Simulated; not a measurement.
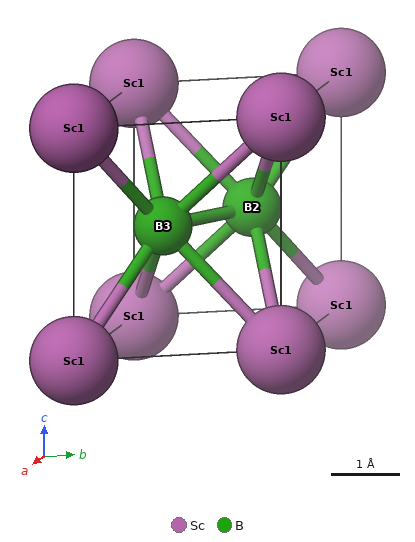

Figure 1. The input geometry of run A (ball-and-stick view of the cell of the calculation, seen slightly off an axis; atoms are numbered from 1 in the order of the input). An atom can appear more than once, as a periodic image. Near neighbours in the periodic cell (some may lie outside the picture): Sc has 12 B at 2.53 Å; B has 3 B at 1.82 Å and 6 Sc at 2.53 Å.

# Two runs on ScB$_{2}$

System: ScB$_{2}$ (3 atoms in the cell).
Method of run A: DFT, PBEsol, plane waves, PAW, Ueff = 1 eV on Sc d, no spin polarisation.

The structure derives from an entry of the Crystallography Open Database. Text and figures count atoms from 1; the logs count them from 0 in places.

## Input, run A
```yaml
crystal:
  lattice:
    - [3.14999999999, 0.0, 0.0]
    - [-1.575, 2.72798002191, 0.0]
    - [0.0, 0.0, 3.52]
  atoms:
    - { symbol: Sc, position: [0.0, 0.0, 0.0] }
    - { symbol: B, position: [0.333333333333, 0.666666666667, 0.5] }
    - { symbol: B, position: [0.666666666667, 0.333333333333, 0.5] }
kpoints:
  mp_grid: { grid: [12, 12, 10] }
scf:
  occupations: { method: fermi_dirac, width: 0.08 }
hamiltonian:
  xc: pbesol
  pseudopotentials: { kind: paw }
  hubbard: { sites: [{ species: Sc, l: d, u_eff: 1.0 }], double_counting: fll }
relax:
  f_tol: 0.1
  max_steps: 80
  cell: {}
  max_displacement: 0.3
output:
  forces: true
  stress: true
  write_density: true
  write_potential: true
  elf: true
  volumetric_format: npy
```

Launched with:
```bash
dft run input.yaml --threads 2 --pin off --max-ram 5120MiB --backend cpu --events-out ev --progress --plain --runs-dir out
```

Hardware: 2 threads of Intel Xeon (Sapphire Rapids), 32 GiB of memory available, shared host.

## Output, shortened to warnings, some set-up lines, iterations and results (run A)
```
Basis set: ecut = 420 eV, 563 PW (Γ), exchange–correlation on 48×48×48 points (8 copies of the dense FFT grid, shifted against one another)
Symmetry: 24 space group operations
k-points: 114 of 1440
Initial density: superposition of atomic densities (chi_scale 0.1, normalization cell, long waves kept (reshape's long-wave potential 0.00 eV rms))
[...]
SCF iter   1: F=—  HF=-2419.392205 eV  |F-HF|=—  |Δ(HF+E_count)|=         —  Δρ=6.81e-2  dr2=2.55e0  ethr=3.10e-3  ⟨swp⟩=4.3  Hψ=6955  notcnv=0
SCF iter   2: F=—  HF=-2418.775553 eV  |F-HF|=—  |Δ(HF+E_count)|=   6.17e-1  Δρ=3.23e-2  dr2=5.48e-1  ethr=3.10e-3  ⟨swp⟩=2.6  Hψ=3399  notcnv=0  defer=2
SCF iter   3: F=—  HF=-2418.639901 eV  |F-HF|=—  |Δ(HF+E_count)|=   1.36e-1  Δρ=5.00e-3  dr2=1.01e-2  ethr=3.10e-3  ⟨swp⟩=2.2  Hψ=2519  notcnv=0  defer=2
SCF iter   4: F=—  HF=-2418.640686 eV  |F-HF|=—  |Δ(HF+E_count)|=   7.85e-4  Δρ=1.21e-3  dr2=7.94e-4  ethr=5.91e-5  ⟨swp⟩=2.5  Hψ=3240  notcnv=0
SCF iter   5: F=—  HF=-2418.640589 eV  |F-HF|=—  |Δ(HF+E_count)|=   9.71e-5  Δρ=1.88e-4  dr2=6.87e-6  ethr=4.67e-6  ⟨swp⟩=2.1  Hψ=1899  notcnv=0
[... 25 lines ...]
SCF iter   3: F=—  HF=-2418.647007 eV  |F-HF|=—  |Δ(HF+E_count)|=   3.96e-8  Δρ=7.11e-6  dr2=2.19e-8  ethr=1.16e-10  ⟨swp⟩=2.2  Hψ=2095  notcnv=0
SCF iter   4: F=—  HF=-2418.647007 eV  |F-HF|=—  |Δ(HF+E_count)|=   4.96e-9  Δρ=6.19e-7  dr2=3.11e-11  ethr=1.16e-10  ⟨swp⟩=2.5  Hψ=2191  notcnv=0
SCF iter   5: F=-2418.647007 eV  HF=-2418.647007 eV  |F-HF|=0.00e0  |Δ(HF+E_count)|=  1.82e-11  Δρ=4.20e-8  dr2=1.67e-13  ethr=1.00e-12  ⟨swp⟩=4.7  Hψ=5016  notcnv=0
SCF 5 converged in 5 iterations: F = -2418.647007 eV  dr2 = 1.67e-13
relax step   5: F+E_penalty+E_count = -2418.64700677 eV  Δ(F+E_penalty+E_count) = +5.295e-4 eV  max|allowed force component| = 1.110e-16 eV/Å  Δτ_max = 0.0000 Å  P = -0.026 …
basis re-selected at this cell: Δ(F+E_penalty+E_count) = +5.295e-4 eV, ΔP = -0.020 GPa vs the last step (what re-selecting the basis moved, of the pressure what is left beyond the Pulay correction that the steps carried, after the strain that the cell walked since its last selection, with what the …
SCF converged after 5 iterations
Free energy (F): -2418.647007 eV
Harris-Foulkes:  -2418.647007 eV  (|F-HF|=0.00e0)
Internal energy: -2418.629848 eV  (E = F + TS)
E sigma→0 (E₀):  -2418.638427 eV
Entropy (-TS):   -0.017159 eV (-5.720 meV/atom)
Fermi energy:    12.373999 eV
--- Per-component energies (eV) ---
  E_band       = -88.194606
  E_kinetic    = 362.586201
  E_local      = -727.332185  (includes V_loc(G=0)·N_el)
  E_nonlocal   = 104.568275
  E_hartree    = 250.302020
  E_xc         = -170.071251
  E_vxc        = -208.457030  (∫ρ·V_xc dr)
  E_hubbard    = 0.744389  (on-site DFT+U / exact-exchange correction)
  E_vhub       = 0.569329  (the Hubbard potential's part of the band-sum identity)
  E_paw        = -1082.588416  (= ΣΔE_a)
  E_vpaw       = -120.733243  (= ΣTr[D̂ρ^β])
  E_aug_tail   = 0.000001  (compensation charges beyond the density's cutoff)
  E_ewald      = -1156.997330
  E_core_change = 0.158447  (= ΣΔE_core)
  E_smearing   = -0.017159  (= −TS)
  E_closure    = 0.000000  (closes the sum)
  Σ components = -2418.647007   (vs F -2418.647007, Δ=0.00e0)
--- Forces (eV/Å), atoms counted from 1 ---
  atom   1  Sc     0.00000000     0.00000000     0.00000000
  atom   2  B      0.00000000     0.00000000     0.00000000
  atom   3  B     -0.00000000    -0.00000000     0.00000000
  max |Σ_I F_I| component: 5.55e-17 eV/Å
--- Stress (GPa, compression-positive) ---
       -0.025174      -0.000000       0.000000
       -0.000000      -0.025174       0.000000
        0.000000       0.000000      -0.029100
  P = ⅓ Tr σ = -0.0265 GPa (-0.265 kbar)
Occupation matrices written to [file]
--- Relaxed structure (4 steps of the walk, 4 accepted, 1 SCFs on fresh bases) ---
  F+E_penalty+E_count = -2418.64700677 eV   max|allowed force component| = 1.110e-16 eV/Å   (the final SCF, on the basis selected at the relaxed cell)
  cell:  # Å, volume = 29.6883 Å³
    - [3.1307442517379362, 2.869115730425037e-12, 0.0]
    - [-1.5653721258714528, 2.711304054755722, 0.0]
    - [0.0, 0.0, 3.4975140659371062]
  atoms:
[...]
```

The input of run B differs as follows (lines with − go, lines with + come):
```diff
-  mp_grid: { grid: [12, 12, 10] }
+  mp_grid: { grid: [10, 10, 8] }
-  hubbard: { sites: [{ species: Sc, l: d, u_eff: 1.0 }], double_counting: fll }
-  f_tol: 0.1
+  f_tol: 0.002
-  max_displacement: 0.3
```

Predict how the results change.

The total energies belong to different models, so their difference says nothing on which is more stable or more accurate. The volume per atom goes from 9.90 to 9.83 Å³. The SCF takes 32 iterations over all geometry steps against 25. The irreducible k-points go from 114 to 70. On the same kind of shared host run B took about 0.4 times as long. The two runs start from different initial densities, which also moves the count.

## Output, shortened to warnings, some set-up lines, iterations and results (run B)
```
Basis set: ecut = 420 eV, 563 PW (Γ), exchange–correlation on 48×48×48 points (8 copies of the dense FFT grid, shifted against one another)
Symmetry: 24 space group operations
k-points: 70 of 800
Initial density: superposition of atomic densities (neutral atoms: chi_scale 0, normalization atom), corrected by the library's trained network
[...]
SCF iter   1: F=—  HF=-2419.392082 eV  |F-HF|=—  |Δ(HF+E_count)|=         —  Δρ=3.95e-3  dr2=4.31e-3  ethr=1.77e-3  ⟨swp⟩=4.3  Hψ=4375  notcnv=0
SCF iter   2: F=—  HF=-2419.390581 eV  |F-HF|=—  |Δ(HF+E_count)|=   1.50e-3  Δρ=2.21e-3  dr2=1.72e-3  ethr=2.54e-5  ⟨swp⟩=1.5  Hψ=1687  notcnv=0
SCF iter   3: F=—  HF=-2419.390013 eV  |F-HF|=—  |Δ(HF+E_count)|=   5.67e-4  Δρ=1.91e-4  dr2=5.39e-6  ethr=1.01e-5  ⟨swp⟩=2.1  Hψ=1235  notcnv=0
SCF iter   4: F=—  HF=-2419.390001 eV  |F-HF|=—  |Δ(HF+E_count)|=   1.22e-5  Δρ=3.87e-5  dr2=2.73e-7  ethr=3.17e-8  ⟨swp⟩=2.5  Hψ=1519  notcnv=0
SCF iter   5: F=-2419.390001 eV  HF=-2419.390001 eV  |F-HF|=3.24e-9  |Δ(HF+E_count)|=   1.03e-7  Δρ=3.06e-6  dr2=4.27e-9  ethr=1.61e-9  ⟨swp⟩=2.5  Hψ=1359  notcnv=0
[... 32 lines ...]
SCF iter   6: F=-2419.401668 eV  HF=-2419.401668 eV  |F-HF|=9.09e-13  |Δ(HF+E_count)|=  4.55e-13  Δρ=1.29e-9  dr2=3.98e-16  ethr=1.00e-12  ⟨swp⟩=1.0  Hψ=910  notcnv=0
SCF iter   7: F=-2419.401668 eV  HF=-2419.401668 eV  |F-HF|=4.55e-13  |Δ(HF+E_count)|=  4.55e-13  Δρ=2.04e-10  dr2=1.36e-17  ethr=1.00e-12  ⟨swp⟩=1.0  Hψ=910  notcnv=0
SCF iter   8: F=-2419.401668 eV  HF=-2419.401668 eV  |F-HF|=0.00e0  |Δ(HF+E_count)|=  4.55e-13  Δρ=3.90e-11  dr2=2.19e-19  ethr=1.00e-12  ⟨swp⟩=1.1  Hψ=2110  notcnv=0
SCF 5 converged in 8 iterations: F = -2419.401668 eV  dr2 = 2.19e-19
relax step   5: F+E_penalty+E_count = -2419.40166844 eV  Δ(F+E_penalty+E_count) = +7.034e-4 eV  max|allowed force component| = 2.529e-16 eV/Å  Δτ_max = 0.0000 Å  P = -0.043 …
basis re-selected at this cell: Δ(F+E_penalty+E_count) = +7.034e-4 eV, ΔP = -0.026 GPa vs the last step (what re-selecting the basis moved, of the pressure what is left beyond the Pulay correction that the steps carried, after the strain that the cell walked since its last selection, with what the …
SCF converged after 8 iterations
Free energy (F): -2419.401668 eV
Harris-Foulkes:  -2419.401668 eV  (|F-HF|=0.00e0)
Internal energy: -2419.383255 eV  (E = F + TS)
E sigma→0 (E₀):  -2419.392462 eV
Entropy (-TS):   -0.018414 eV (-6.138 meV/atom)
Fermi energy:    12.281941 eV
--- Per-component energies (eV) ---
  E_band       = -86.114974
  E_kinetic    = 362.986497
  E_local      = -725.717871  (includes V_loc(G=0)·N_el)
  E_nonlocal   = 105.097423
  E_hartree    = 250.582885
  E_xc         = -170.135442
  E_vxc        = -208.548753  (∫ρ·V_xc dr)
  E_paw        = -1082.825937  (= ΣΔE_a)
  E_vpaw       = -121.098040  (= ΣTr[D̂ρ^β])
  E_aug_tail   = 0.000001  (compensation charges beyond the density's cutoff)
  E_ewald      = -1159.529257
  E_core_change = 0.158447  (= ΣΔE_core)
  E_smearing   = -0.018414  (= −TS)
  E_closure    = 0.000000  (closes the sum)
  Σ components = -2419.401668   (vs F -2419.401668, Δ=0.00e0)
--- Forces (eV/Å), atoms counted from 1 ---
  atom   1  Sc    -0.00000000     0.00000000     0.00000000
  atom   2  B      0.00000000    -0.00000000     0.00000000
  atom   3  B     -0.00000000     0.00000000     0.00000000
  max |Σ_I F_I| component: 7.40e-17 eV/Å
--- Stress (GPa, compression-positive) ---
       -0.042074      -0.000000       0.000000
       -0.000000      -0.042074       0.000000
        0.000000       0.000000      -0.045865
  P = ⅓ Tr σ = -0.0433 GPa (-0.433 kbar)
--- Relaxed structure (4 steps of the walk, 4 accepted, 1 SCFs on fresh bases) ---
  F+E_penalty+E_count = -2419.40166844 eV   max|allowed force component| = 2.529e-16 eV/Å   (the final SCF, on the basis selected at the relaxed cell)
  cell:  # Å, volume = 29.4948 Å³
    - [3.125285797409487, 2.8641133499452767e-12, 0.0]
    - [-1.5626428987072238, 2.70657689464189, 0.0]
    - [0.0, 0.0, 3.486868642623994]
  atoms:
    - { symbol: Sc, position: [-1.1213430532859694e-36, -2.941630084224546e-35, 0.0] }
    - { symbol: B, position: [0.3333333333333334, 0.6666666666666669, 0.5] }
[...]
```

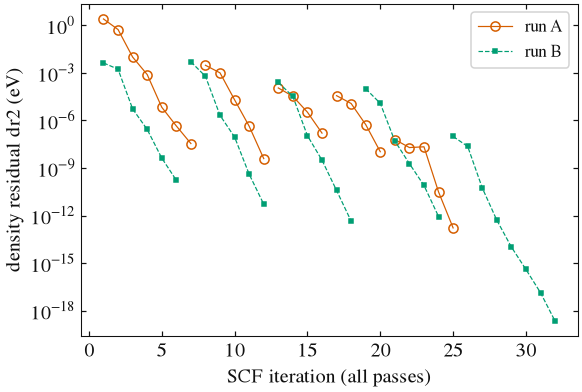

Figure 2. Convergence of the two runs: density residual dr2 against the SCF iteration. A break in a curve parts two SCF passes. Run A takes 25 iterations in all, and run B takes 32.

## The two runs side by side

```csv
quantity,run A,run B
outcome,converged,converged
free energy per atom (eV),−806.2157,−806.4672
"energy per atom, smearing taken to zero (eV)",−806.2128,−806.4642
pressure (GPa),−0.03,−0.04
volume per atom (Å³),9.90,9.83
largest force (eV/Å),0.000,0.000
SCF iterations,25,32
irreducible k-points,114,70
wall time (shared host),7.8 s,3.1 s
```
